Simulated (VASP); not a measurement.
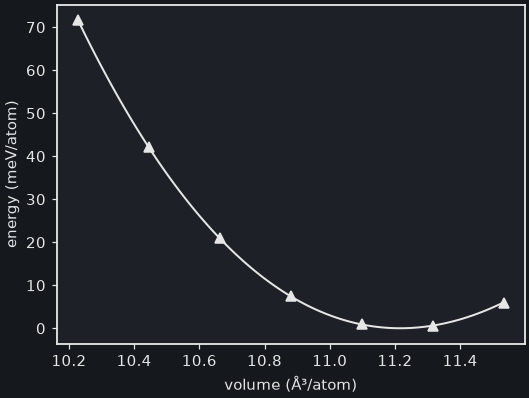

The plot gives the computed energy against volume for ZrSiO₄, space group I4_1/amd (No. 141).

Starting cell:
```xyz
12
Lattice="-3.3035 3.3035 2.9910 3.3035 -3.3035 2.9910 3.3035 3.3035 -2.9910" Properties=species:S:1:pos:R:3 pbc="T T T"
Zr    0.0000    0.0000    0.0000
Zr    0.0000    3.3035    1.4955
Si    0.0000    0.0000    2.9910
Si    3.3035    0.0000    1.4955
O     2.0885    3.3035    1.0750
O     3.3035   -1.2150    2.5705
O     1.2150    0.0000    4.0660
O     3.3035    1.2150    2.5705
O     2.0885    0.0000    0.4205
O     0.0000    1.2150    1.9160
O     4.5185    0.0000    0.4205
O     3.3035    2.0885   -1.0750
```

Method: plane-wave DFT, no spin polarisation; energies at scaled volumes of the given cell, shape and fractions fixed, counted from the fit's minimum, third-order Birch-Murnaghan fit (VASP 6.6.1). Level: PBE.

- k mesh: 6×6×6
- occupations: Fermi–Dirac
- smearing width: 0.05 eV
- potentials: VASP PAW PBE potentials, recommended
- wave cutoff: 520 eV

From this curve and the settings, what does the calculation give for the pressure at the same points?

The pressure falls from 24.87 GPa at volume 10.23 Å³/atom to −6.15 GPa at 11.53 Å³/atom, and changes sign near 11.21 Å³/atom.

```tsv
volume (Å³/atom)	pressure (GPa)
10.23	24.87
10.45	18.31
10.66	12.38
10.88	7.02
11.10	2.18
11.32	-2.19
11.53	-6.15
```

Note: the atomic fractions, and in a volume scan the shape, are frozen while scaling, which makes layered, chain and framework solids too stiff.

Wall-clock times with 12 atoms in the input: PBE single point, 5.1 min; PBE equation of state (7 runs), 4.5 to 37 min each. They ran on one MPI rank of Intel Xeon Platinum 8375C (Ice Lake). Launch command: `mpirun -np 1 vasp_std > vasp.out`. Each time covers all that its run computed. The hosts were shared with other jobs.
